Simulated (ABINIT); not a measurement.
**BN: dielectric calculation (part 2 of 2)**

The same run, continued: BN (Fmm2, 2 atoms in the cell); Kohn-Sham DFT of a periodic cell, PBE, PseudoDojo NC SR PBE v0.5 stringent, no spin polarisation (ABINIT 10.8.3); cutoff 979.61 eV, 8×8×8 k-mesh, fixed occupations. The structure derives from a Materials Project entry.

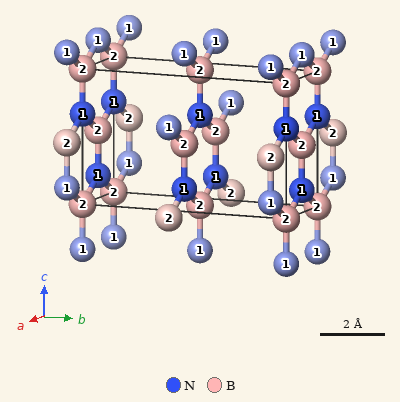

The input geometry (ball-and-stick view of the cell 4 times as large as that of the calculation, set on its symmetry axes, seen slightly off an axis; neighbours outside the cell are drawn fainter; atoms are numbered from 1 in the order of the input).

**What the program printed, continued**
```
 getcut: wavevector=  0.0000  0.0000  0.0000  ngfft=  45  45  45
         ecut(hartree)=     36.000   => boxcut(ratio)=   2.09653
--------------------------------------------------------------------------------

 ==>  initialize data related to q vector <==

 The list of irreducible perturbations for this q vector is:
    1)    idir= 1    ipert=   3
    2)    idir= 2    ipert=   3
    3)    idir= 3    ipert=   3

================================================================================

--------------------------------------------------------------------------------
 Perturbation wavevector (in red.coord.)   0.000000  0.000000  0.000000
 Perturbation : derivative vs k along direction   1
 The set of symmetries contains only one element for this perturbation.
 symkpt : not enough symmetry to change the number of k points.

--------------------------------------------------------------------------------

--------------------------------------------------------------------------------

 Initialisation of the first-order wave-functions :
  ireadwf=   0

--- !BeginCycle
iteration_state: {dtset: 2, }
solver: {iscf: -3, nstep: 80, nline: 4, wfoptalg: 0, }
tolerances: {tolwfr: 1.00E-18, }
...

     iter   2DEtotal(Ha)        deltaE(Ha) residm    vres2
-ETOT  1  -21.001328844446     -2.100E+01 1.112E+00 0.000E+00
 ETOT  2  -21.096864440342     -9.554E-02 1.094E-02 0.000E+00
 ETOT  3  -21.098287747470     -1.423E-03 5.500E-04 0.000E+00
 ETOT  4  -21.098322794313     -3.505E-05 1.185E-05 0.000E+00
 ETOT  5  -21.098323800414     -1.006E-06 6.698E-07 0.000E+00
 ETOT  6  -21.098323831709     -3.130E-08 1.577E-08 0.000E+00
 ETOT  7  -21.098323832732     -1.023E-09 8.724E-10 0.000E+00
 ETOT  8  -21.098323832767     -3.483E-11 2.396E-11 0.000E+00
 ETOT  9  -21.098323832768     -1.311E-12 1.165E-12 0.000E+00
 ETOT 10  -21.098323832768      1.776E-14 3.720E-14 0.000E+00
 ETOT 11  -21.098323832768      0.000E+00 1.617E-15 0.000E+00
 ETOT 12  -21.098323832768      1.421E-14 5.840E-17 0.000E+00
 ETOT 13  -21.098323832768      3.553E-15 2.557E-18 0.000E+00
 ETOT 14  -21.098323832768     -7.105E-15 9.998E-19 0.000E+00

 At SCF step   14   max residual=  1.00E-18 < tolwfr=  1.00E-18 =>converged.
================================================================================

 ----iterations are completed or convergence reached----

 Mean square residual over all n,k,spin=   57.700E-20; max=  99.975E-20
 dfpt_looppert : ek2=    4.1271478160E+01
          f-sum rule ratio=    1.0002608525E+00
 Expectation of eigenvalue derivatives (hartree) for nkpt= 260  k points:
  (in case of degenerate eigenvalues, averaged derivative)
 kpt#   1, nband=  4, wtk=  0.00195, kpt=  0.0000  0.0000  0.0000 (reduced coord)
  -0.00000    0.00000    0.00000   -0.00000
 prteigrs : prtvol=0 or 1, do not print more k-points.

 2DEtotal=   -0.2109832383E+02 Ha. Also 2DEtotal=   -0.574114638956E+03 eV
    (  non-var. 2DEtotal :   -2.1098323832E+01 Ha)

--------------------------------------------------------------------------------
 Perturbation wavevector (in red.coord.)   0.000000  0.000000  0.000000
 Perturbation : derivative vs k along direction   2
 The set of symmetries contains only one element for this perturbation.
 symkpt : not enough symmetry to change the number of k points.

--------------------------------------------------------------------------------

--------------------------------------------------------------------------------

 Initialisation of the first-order wave-functions :
  ireadwf=   0

--- !BeginCycle
iteration_state: {dtset: 2, }
solver: {iscf: -3, nstep: 80, nline: 4, wfoptalg: 0, }
tolerances: {tolwfr: 1.00E-18, }
...

     iter   2DEtotal(Ha)        deltaE(Ha) residm    vres2
-ETOT  1  -21.001328844143     -2.100E+01 1.112E+00 0.000E+00
 ETOT  2  -21.096864440034     -9.554E-02 1.094E-02 0.000E+00
 ETOT  3  -21.098287747162     -1.423E-03 5.500E-04 0.000E+00
 ETOT  4  -21.098322794005     -3.505E-05 1.185E-05 0.000E+00
 ETOT  5  -21.098323800105     -1.006E-06 6.698E-07 0.000E+00
 ETOT  6  -21.098323831401     -3.130E-08 1.577E-08 0.000E+00
 ETOT  7  -21.098323832424     -1.023E-09 8.724E-10 0.000E+00
 ETOT  8  -21.098323832459     -3.464E-11 2.396E-11 0.000E+00
 ETOT  9  -21.098323832460     -1.293E-12 1.165E-12 0.000E+00
 ETOT 10  -21.098323832460      1.421E-14 3.720E-14 0.000E+00
 ETOT 11  -21.098323832460      3.553E-15 1.617E-15 0.000E+00
 ETOT 12  -21.098323832460     -4.619E-14 5.840E-17 0.000E+00
 ETOT 13  -21.098323832460      0.000E+00 2.557E-18 0.000E+00
 ETOT 14  -21.098323832460      2.132E-14 9.998E-19 0.000E+00

 At SCF step   14   max residual=  1.00E-18 < tolwfr=  1.00E-18 =>converged.
================================================================================

 ----iterations are completed or convergence reached----

 Mean square residual over all n,k,spin=   57.700E-20; max=  99.975E-20
 dfpt_looppert : ek2=    4.1271478160E+01
          f-sum rule ratio=    1.0002608525E+00
 Expectation of eigenvalue derivatives (hartree) for nkpt= 260  k points:
  (in case of degenerate eigenvalues, averaged derivative)
 kpt#   1, nband=  4, wtk=  0.00195, kpt=  0.0000  0.0000  0.0000 (reduced coord)
   0.00000   -0.00000   -0.00000    0.00000
 prteigrs : prtvol=0 or 1, do not print more k-points.

 2DEtotal=   -0.2109832383E+02 Ha. Also 2DEtotal=   -0.574114638948E+03 eV
    (  non-var. 2DEtotal :   -2.1098323831E+01 Ha)

--------------------------------------------------------------------------------
 Perturbation wavevector (in red.coord.)   0.000000  0.000000  0.000000
 Perturbation : derivative vs k along direction   3
 The set of symmetries contains only one element for this perturbation.
 symkpt : not enough symmetry to change the number of k points.

--------------------------------------------------------------------------------

--------------------------------------------------------------------------------

 Initialisation of the first-order wave-functions :
  ireadwf=   0

--- !BeginCycle
iteration_state: {dtset: 2, }
solver: {iscf: -3, nstep: 80, nline: 4, wfoptalg: 0, }
tolerances: {tolwfr: 1.00E-18, }
...

     iter   2DEtotal(Ha)        deltaE(Ha) residm    vres2
-ETOT  1  -21.001328843987     -2.100E+01 1.112E+00 0.000E+00
 ETOT  2  -21.096864439887     -9.554E-02 1.094E-02 0.000E+00
 ETOT  3  -21.098287747016     -1.423E-03 5.500E-04 0.000E+00
 ETOT  4  -21.098322793859     -3.505E-05 1.185E-05 0.000E+00
 ETOT  5  -21.098323799959     -1.006E-06 6.698E-07 0.000E+00
 ETOT  6  -21.098323831255     -3.130E-08 1.577E-08 0.000E+00
 ETOT  7  -21.098323832278     -1.023E-09 8.724E-10 0.000E+00
 ETOT  8  -21.098323832312     -3.464E-11 2.396E-11 0.000E+00
 ETOT  9  -21.098323832314     -1.251E-12 1.165E-12 0.000E+00
 ETOT 10  -21.098323832314      1.776E-14 3.720E-14 0.000E+00
 ETOT 11  -21.098323832314      2.842E-14 1.617E-15 0.000E+00
 ETOT 12  -21.098323832314     -1.066E-14 5.840E-17 0.000E+00
 ETOT 13  -21.098323832314      1.776E-14 2.557E-18 0.000E+00
 ETOT 14  -21.098323832314     -3.553E-15 9.998E-19 0.000E+00

 At SCF step   14   max residual=  1.00E-18 < tolwfr=  1.00E-18 =>converged.
================================================================================

 ----iterations are completed or convergence reached----

 Mean square residual over all n,k,spin=   57.700E-20; max=  99.975E-20
 dfpt_looppert : ek2=    4.1271478160E+01
          f-sum rule ratio=    1.0002608525E+00
 Expectation of eigenvalue derivatives (hartree) for nkpt= 260  k points:
  (in case of degenerate eigenvalues, averaged derivative)
 kpt#   1, nband=  4, wtk=  0.00195, kpt=  0.0000  0.0000  0.0000 (reduced coord)
  -0.00000   -0.00000    0.00000    0.00000
 prteigrs : prtvol=0 or 1, do not print more k-points.

 2DEtotal=   -0.2109832383E+02 Ha. Also 2DEtotal=   -0.574114638944E+03 eV
    (  non-var. 2DEtotal :   -2.1098323831E+01 Ha)
================================================================================

 ---- first-order wavefunction calculations are completed ----

 Total localisation tensor (bohr^2) in cartesian coordinates
  WARNING : still subject to testing - especially symmetries.
      direction              matrix element
   alpha     beta       real part   imaginary part
     1        1       0.6220890604    0.0000000000
     1        2       0.8686249500    0.0000000000
     1        3       0.5382978210   -0.0000000000
     2        1       0.8686249500    0.0000000000
     2        2       4.8514552129   -0.0000000000
     2        3       1.5032539474   -0.0000000000
     3        1       0.5382978210   -0.0000000000
     3        2       1.5032539474   -0.0000000000
     3        3       1.8631708065   -0.0000000000

 respfn : d/dk was computed, but no 2DTE, so no DDB output.

================================================================================
== DATASET  3 ==================================================================

--- !DatasetInfo
iteration_state: {dtset: 3, }
dimensions: {natom: 2, nkpt: 260, mband: 4, nsppol: 1, nspinor: 1, nspden: 1, mpw: 1343, }
cutoff_energies: {ecut:  36.0, pawecutdg:  -1.0, }
electrons: {nelect:   8.00000000E+00, charge:   0.00000000E+00, occopt:   1.00000000E+00, tsmear:   1.00000000E-02, }
meta: {optdriver: 1, rfelfd: 3, }
...

 mkfilename : getwfk/=0, take file _WFK from output of DATASET   1.

 mkfilename : getddk/=0, take file _1WF from output of DATASET   2.

 Exchange-correlation functional for the present dataset will be:
  GGA: Perdew-Burke-Ernzerhof functional - ixc=11
  J.P.Perdew, K.Burke, M.Ernzerhof, PRL 77, 3865 (1996)

 Real(R)+Recip(G) space primitive vectors, cartesian coordinates (Bohr,Bohr^-1):
 R(1)=  0.0000000  6.6051896  4.0933192  G(1)= -0.2113949  0.0756981  0.1221503
 R(2)=  2.3652419  0.0000000  4.0933192  G(2)=  0.2113949 -0.0756981  0.1221503
 R(3)=  2.3652419  6.6051896  0.0000000  G(3)=  0.2113949  0.0756981 -0.1221503
 Unit cell volume ucvol=  1.2789880E+02 bohr^3
 Angles (23,13,12)=  8.02896252E+01  3.68458221E+01  6.28645528E+01 degrees
 setup1 : take into account q-point for computing boxcut.

 getcut: wavevector=  0.0000  0.0000  0.0000  ngfft=  45  45  45
         ecut(hartree)=     36.000   => boxcut(ratio)=   2.09653
--------------------------------------------------------------------------------

 ==>  initialize data related to q vector <==

 The list of irreducible perturbations for this q vector is:
    1)    idir= 1    ipert=   4

================================================================================

 The perturbation idir=   2  ipert=   4 is
 symmetric of a previously calculated perturbation.
 So, its SCF calculation is not needed.

 The perturbation idir=   3  ipert=   4 is
 symmetric of a previously calculated perturbation.
 So, its SCF calculation is not needed.

--------------------------------------------------------------------------------
 Perturbation wavevector (in red.coord.)   0.000000  0.000000  0.000000
 Perturbation : homogeneous electric field along direction   1
 The set of symmetries contains only one element for this perturbation.
 symkpt : not enough symmetry to change the number of k points.

--------------------------------------------------------------------------------

--------------------------------------------------------------------------------

 Initialisation of the first-order wave-functions :
  ireadwf=   0

--- !BeginCycle
iteration_state: {dtset: 3, }
solver: {iscf: 7, nstep: 80, nline: 4, wfoptalg: 0, }
tolerances: {tolvrs: 1.00E-08, }
...

     iter   2DEtotal(Ha)        deltaE(Ha) residm    vres2
-ETOT  1  -86.652411746297     -8.665E+01 8.151E+00 2.640E+04
 ETOT  2  -88.401628469799     -1.749E+00 1.636E-01 4.820E+02
 ETOT  3  -88.450582502454     -4.895E-02 1.188E-03 1.695E+01
 ETOT  4  -88.451844539757     -1.262E-03 3.776E-05 1.619E+00
 ETOT  5  -88.452015980201     -1.714E-04 5.859E-06 4.602E-01
 ETOT  6  -88.452108031384     -9.205E-05 9.142E-07 2.246E-03
 ETOT  7  -88.452108415774     -3.844E-07 2.349E-08 4.270E-05
 ETOT  8  -88.452108421149     -5.375E-09 8.255E-10 2.206E-06
 ETOT  9  -88.452108421405     -2.566E-10 6.276E-11 8.752E-08
 ETOT 10  -88.452108421410     -4.391E-12 1.589E-12 4.481E-09

 At SCF step   10       vres2   =  4.48E-09 < tolvrs=  1.00E-08 =>converged.
-open ddk wf file :runo_DS2_1WF7
-open ddk wf file :runo_DS2_1WF8
-open ddk wf file :runo_DS2_1WF9
================================================================================

 ----iterations are completed or convergence reached----

 Mean square residual over all n,k,spin=   18.844E-15; max=  15.894E-13

 2DEtotal=   -0.8845210842E+02 Ha. Also 2DEtotal=   -0.240690448653E+04 eV
    (  non-var. 2DEtotal :   -8.8452108051E+01 Ha)
================================================================================

 ---- first-order wavefunction calculations are completed ----

 ==> Compute Derivative Database <==
 The violation of the charge neutrality conditions
 by the effective charges is as follows :
    atom        electric field
 displacement     direction
       1               1       -0.002224        0.000000
       1               2        0.000000        0.000000
       1               3       -0.000000        0.000000
       2               1       -0.000000        0.000000
       2               2        0.000045        0.000000
       2               3        0.000000        0.000000
       3               1       -0.000000        0.000000
       3               2       -0.000000        0.000000
       3               3       -0.002494        0.000000

 Effective charge tensors after
 imposition of the charge neutrality (if requested by user),
 and eventual restriction to some part :
   atom    displacement
         1         1   -2.698667E+00   -3.771810E-17   -2.432417E-16
         1         2   -4.792544E-17   -6.345613E-01    8.615649E-17
         1         3   -2.032040E-17   -7.331781E-17   -2.697997E+00
         2         1    2.698667E+00    3.771810E-17    2.432417E-16
         2         2    4.792544E-17    6.345613E-01   -8.615649E-17
         2         3    2.032040E-17    7.331781E-17    2.697997E+00
 Now, the imaginary part of the dynamical matrix is zeroed

  Dielectric tensor, in cartesian coordinates,
     j1       j2             matrix element
  dir pert dir pert     real part    imaginary part

   1    4   1    4         4.5490284135        -0.0000000000

   2    4   2    4         2.4397313772        -0.0000000000

   3    4   3    4         4.5714320369        -0.0000000000

  Effective charges, in cartesian coordinates,
  (from electric field response)
   if specified in the inputs, charge neutrality has been imposed
     j1       j2             matrix element
  dir pert dir pert     real part    imaginary part

   1    1   1    4        -2.6986674220         0.0000000000
   1    2   1    4         2.6986674220         0.0000000000

   2    1   2    4        -0.6345613314         0.0000000000
   2    2   2    4         0.6345613314         0.0000000000

   3    1   3    4        -2.6979972951         0.0000000000
   3    2   3    4         2.6979972951         0.0000000000

== END DATASET(S) ==============================================================
================================================================================

 -outvars: echo values of variables after computation  --------
            acell      1.8897261259E+00  1.8897261259E+00  1.8897261259E+00 Bohr
           etotal1    -1.3407681334E+01
           etotal2    -2.1098323832E+01
           etotal3    -8.8452108421E+01
            fcart1     1.1784975590E-20 -4.0803797694E-21 -1.8769403034E-04
                      -1.1784975590E-20  4.0803797694E-21  1.8769403034E-04
            fcart3     0.0000000000E+00  0.0000000000E+00  0.0000000000E+00
                       0.0000000000E+00  0.0000000000E+00  0.0000000000E+00
            rprim      0.0000000000E+00  3.4953158300E+00  2.1660912400E+00
                       1.2516321000E+00  0.0000000000E+00  2.1660912400E+00
                       1.2516321000E+00  3.4953158300E+00  0.0000000000E+00
           strten1    -9.9790024090E-05 -4.0976807874E-05 -1.0140103658E-04
                       0.0000000000E+00  0.0000000000E+00  0.0000000000E+00
           strten3     0.0000000000E+00  0.0000000000E+00  0.0000000000E+00
                       0.0000000000E+00  0.0000000000E+00  0.0000000000E+00
           xangst      1.2516321000E+00  3.4953158300E+00  2.8880552554E+00
                       1.2516321000E+00  3.4953158300E+00  2.1076067765E-04
             xred      6.6665134000E-01  6.6665134000E-01  3.3334866000E-01
                       4.8650000000E-05  4.8650000000E-05  9.9995135000E-01
 Calculation completed.
```

This output came from the following input.

**Input file**
```
ndtset 3

pp_dirpath "./"
pseudos "N.upf, B.upf"

acell 3*1.0 Angstrom
rprim
     0.0000000000     3.4953158300     2.1660912400
     1.2516321000     0.0000000000     2.1660912400
     1.2516321000     3.4953158300     0.0000000000
ntypat 2
znucl 7 5
natom 2
typat 1 2
chkprim 0
chksymtnons 0
tolsym 1.0e-6
xred
   0.6666513400   0.6666513400   0.3333486600
   0.0000486500   0.0000486500   0.9999513500

ecut 36.0

ngkpt 8 8 8
nshiftk 1
shiftk 0.0 0.0 0.0

ixc 11

nband 4
occopt 1

nstep 80
diemac 6.0

prteig 0
prtebands 0
prtwf 0
prtden 0
prtpot 0

kptopt1 1
tolvrs1 1.0e-15
prtwf1 1

iscf2 -3
rfelfd2 2
rfdir2 1 1 1
getwfk2 1
kptopt2 2
nqpt2 1
qpt2 0.0 0.0 0.0
tolwfr2 1.0e-18
prtwf2 1

rfelfd3 3
rfdir3 1 1 1
getwfk3 1
getddk3 2
kptopt3 2
nqpt3 1
qpt3 0.0 0.0 0.0
tolvrs3 1.0e-8
```

**File mrgddb.in**
```
merged_DDB
BN
2
runo_DS1_DDB
runo_DS3_DDB
```

**File anaddb.abi**
```
ddb_filepath "merged_DDB"
output_file "anaddb.abo"
outdata_prefix "ana"
asr 1
chneut 1
dipdip 1
dieflag 2
enunit 0
```

Launch command:
```bash
abinit run.abi > log 2>&1
mrgddb < mrgddb.in > mrgddb.log 2>&1
anaddb anaddb.abi > anaddb.log 2>&1
```

**Summary**

```tsv
quantity	value
outcome	converged
space group (tolerance 0.01 Å)	Fmm2 (42)
electrons treated	8
free energy	−364.8416 eV
Fermi energy of the self-consistent step	2.512 eV
pressure	2.37 GPa
largest force (length of the vector)	0.010 eV/Å
ε∞ (xx, yy, zz)	4.55, 2.44, 4.57
Born charges (mean of the diagonal)	N1 (−2.01 e); B2 (2.01 e)
hardware	1 thread of Arm Neoverse V1, 24 GiB of memory available, shared host
```

**Notes**

Points of doubt noted for this run: cutoff too low for stress.
